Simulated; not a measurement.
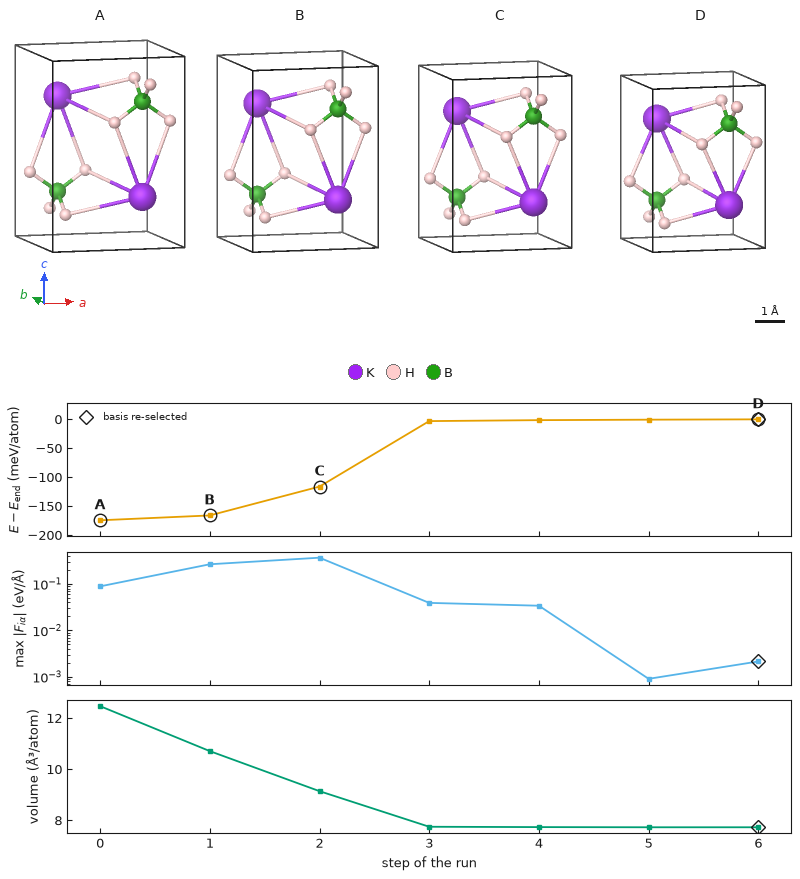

Frames of a relaxation of solid KBH₄ (set up in P4_2/nmc), marked on the history of the run. A ball-and-stick model of the cell of the calculation, seen slightly off an axis.

The start goes back to a measured structure.

The calculation used an electronic-structure code, DFT, PAW plane waves, r2SCAN. Settings: plane-wave cutoff 500 eV; k-point mesh 6 × 6 × 4; occupations fermi dirac; smearing width 0.1 eV; no spin polarisation; cell and atoms relaxed; at most 60 steps.

Describe the path.

Answer. The energy rises by 174 meV per atom in 5 accepted moves (6 points after the start). With the target pressure of 20 GPa, the enthalpy E + pV changes by −417 meV per atom. The largest force component goes from 0.089 to 0.0021 eV/Å. Pressure: −0.29 GPa at the start and 20.00 GPa at the end. The SCF was repeated once at an unchanged geometry on a basis and grid sized afresh for the cell, which shifted the energy by 0.6 meV per atom at most. The largest moves relative to the cell, 0.16 Å, are those of H atoms. K and B stay in place. The drawn cell changes as follows: a = b 4.742 → 4.042 Å (−14.8 %), c 6.653 → 5.679 Å (−14.7 %); the volume changes by −38.0 %. Among the contacts that change: B–K 3.353 → 2.858 Å, B–K 3.327 → 2.839 Å, H–K 2.830 → 2.377 Å, H–K 2.804 → 2.361 Å. Bond angles that change, for instance: K–H–B 104.5° → 100.8°, K–H–K 113.9° → 116.5°. The space group stays P4_2/nmc (No. 137). Energy changes below include the shifts from bases selected anew. From step 0 to 1: H atoms move most (0.04 Å), volume −14.1 %, energy +8.4 meV per atom. From step 1 to 2: H atoms move most (0.05 Å), volume −14.6 %, energy +49.8 meV per atom. From step 2 to 6: H atoms move most (0.07 Å), volume −15.4 %, energy +116 meV per atom.

Run time: the run behind this (12 atoms in its input) took 1.7 min of wall time on 2 threads (processor not recorded). Command: `dft run input.yaml --threads 2 --pin off --max-ram 3584MiB --backend cpu --events-out ev --progress --plain --runs-dir out`. The program was a development build.
